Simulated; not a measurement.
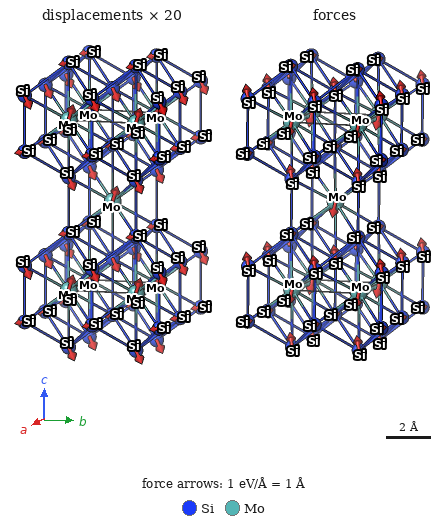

Left: solid Si2Mo (built on the Si2Mo-type type), with red arrows for the displacements applied to it (without the part that the change of the cell carries along). Right: the displaced structure with the computed forces. Besides, the cell is strained by +0.4 % roughly along [3 1 0], −0.7 % roughly along [−1 3 0], −1.5 % along [1 −1 −2] (volume −1.7 %). Style: ball-and-stick. Shown: the conventional cell (2 times the calculation's cell), slightly off an axis. Lengths and directions refer to the drawn axes.

These are results of DFT PBE, scalar-relativistic, plane waves, PAW, not measurements. (plane-wave cutoff 420 eV; k-point mesh 14 × 14 × 14; occupations gaussian; smearing width 0.05 eV; no spin polarisation)

How do the forces relate to the distortion?

Atoms are displaced by up to 0.05 Å (root mean square over those that move 0.04 Å) relative to the cell: Mo 0.05 Å along [−3 0 1]. No relaxation follows. The energy rises by 19.9 meV per atom. The pressure goes from 0.0 to 4.8 GPa. The principal stresses (compression positive) are 8.9 GPa roughly along [1 0 −2], 4.7 GPa roughly along [−1 3 0], 0.9 GPa roughly along [3 1 0]. The largest force is 0.89 eV/Å, on the Mo atom, along [2 0 −1]. The forces mostly point back along the displacements (cosine −0.97). It is metallic before and after. Among the bonded contacts that change: Mo–Si 2.619 → 2.528 to 2.654 Å, Mo–Si 2.638 → 2.567 to 2.662 Å, Si–Si 2.596 → 2.538 Å, Si–Si 2.640 → 2.604 to 2.685 Å. The space group (tolerance 0.01 Å) goes from I4/mmm (No. 139) to P1 (No. 1).

Wall time of the runs with 3 atoms in the input: PBE cell relaxation, 8.5 s; PBE single point, 15 s. They ran on 4 threads of Arm Neoverse V2. Launch command: `dft run input.yaml --threads 4 --pin off --max-ram 7168MiB --backend cpu --events-out ev --progress --plain --runs-dir out`. Each time covers all that its run computed. The hosts were shared, and the program was a development build.
